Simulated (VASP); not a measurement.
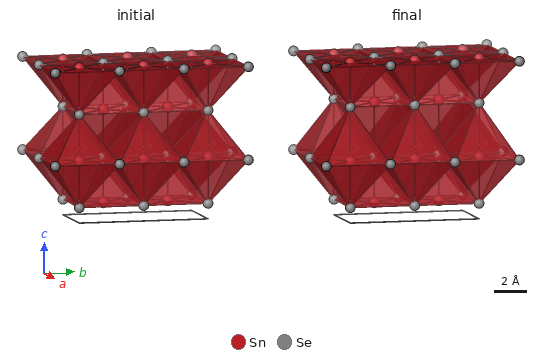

The structure of a slab of composition SnSe before (left) and after (right) a relaxation, at one scale.

Style: polyhedral. Shown: the 1 × 2 repeat of the cell, outlined in the plane, without the vacuum, slightly off an axis.

The run lets the atoms move in a fixed cell. 4 atoms are held fixed.

These are results of VASP 6.6.1, Kohn-Sham DFT of a periodic cell, BLYP, VASP PAW PBE potentials, recommended, not measurements.

Input file:
```
SYSTEM = SnSe
AGGAC = 1.0 ; AGGAX = 1.0
ALDAC = 0.0 ; ALDAX = 1.0
ALGO = Fast ; DIPOL = 0.5 0.5 0.500
EDIFF = 1E-6 ; EDIFFG = -0.005
ENCUT = 520 ; GGA = B5
IBRION = 2 ; IDIPOL = 3
ISIF = 2 ; ISMEAR = -1
LASPH = .True. ; LCHARG = .False.
LDIPOL = .True. ; LREAL = .False.
LWAVE = .False. ; NELM = 80
NSW = 40 ; PREC = Accurate
SIGMA = 0.05
```

Launched with:
```bash
cat potpaw_PBE.64/Sn_d/POTCAR potpaw_PBE.64/Se/POTCAR > POTCAR
mpirun -np 1 vasp_std > vasp.out
```

> What changed between the two?

The run was cut off at its time limit before the relaxation converged, so the last structure is only a point on the way. A Se atom moves most: 0.48 Å along the normal (+c). Largest moves by element: Se 0.48 Å, Sn 0.47 Å. The cell stays as it was. Among the contacts that change: Se–Sn 3.010 → 3.491 Å, Se–Sn 3.010 → 2.875 Å. The energy falls by 0.146 eV per cell of the calculation in 16 geometry steps. Largest force component left free by the constraints: 0.45 eV/Å at the start, 0.033 eV/Å at the end. It ran on 1 thread of Intel(R) Xeon(R) Platinum 8488C (Sapphire Rapids), with other jobs on the host.

The BLYP relaxation behind this (8 atoms in its input) was stopped at its time limit after 59 min of wall time on one MPI rank of Intel Xeon Platinum 8488C (Sapphire Rapids). The machine was shared with other jobs, which can slow a run.
